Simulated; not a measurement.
```cif
data_structure
_symmetry_space_group_name_H-M 'P 1'
_symmetry_Int_Tables_number 1
_cell_length_a 3.2631
_cell_length_b 3.2631
_cell_length_c 4.9155
_cell_angle_alpha 90.000
_cell_angle_beta 90.000
_cell_angle_gamma 120.000
_cell_volume 45.33
loop_
_atom_site_label
_atom_site_type_symbol
_atom_site_fract_x
_atom_site_fract_y
_atom_site_fract_z
_atom_site_occupancy
Mg1 Mg 0.66667 0.33333 0.50216 1
Mg2 Mg 0.33333 0.66667 0.00216 1
O1 O 0.66667 0.33333 0.90244 1
O2 O 0.33333 0.66667 0.40244 1
```

Space group P6₃mc; a structure from a database of computed crystals, not necessarily the ambient phase; computed pressure about 5 GPa in this cell.

All numbers below come from an electronic-structure code, Kohn-Sham DFT of a periodic cell, r2SCAN, built-in PAW.

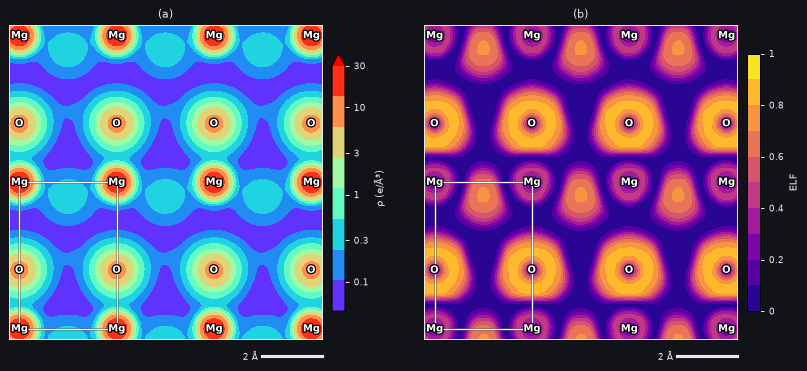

MgO. (a) valence pseudo-density; (b) electron localisation function on the (010) plane of the conventional cell.

Core electrons are frozen (PAW), and the valence fields are smoothed inside the atomic spheres.

Q: What do the fields say about this system?

A:
- Atoms in the plane: Mg and O.
- Atoms just off the plane (Mg, 0.9 Å away and O, 0.9 Å away) can leave unmarked features too.
- Mg–O (1.97 Å): ρ is about 0.46 e/Å³ halfway; the ELF peaks at about 0.85 in the valence shell of O, 0.7 Å from its nucleus, and is about 0.35 at the midpoint; an ionic contact with no shared pair.
- Between the atoms the lowest density in this plane is 0.05 e/Å³.

Time and hardware: a run of the r2SCAN single point behind this (4 atoms in its input) took 6.3 s of wall time on one thread of Intel Xeon at 2.3 GHz, with a peak memory of 0.46 GiB. Command: `dft run input.yaml --threads 1 --pin off --max-ram 3584MiB --backend cpu --events-out ev --progress --plain --runs-dir out`. The host was shared, and the program was a development build.
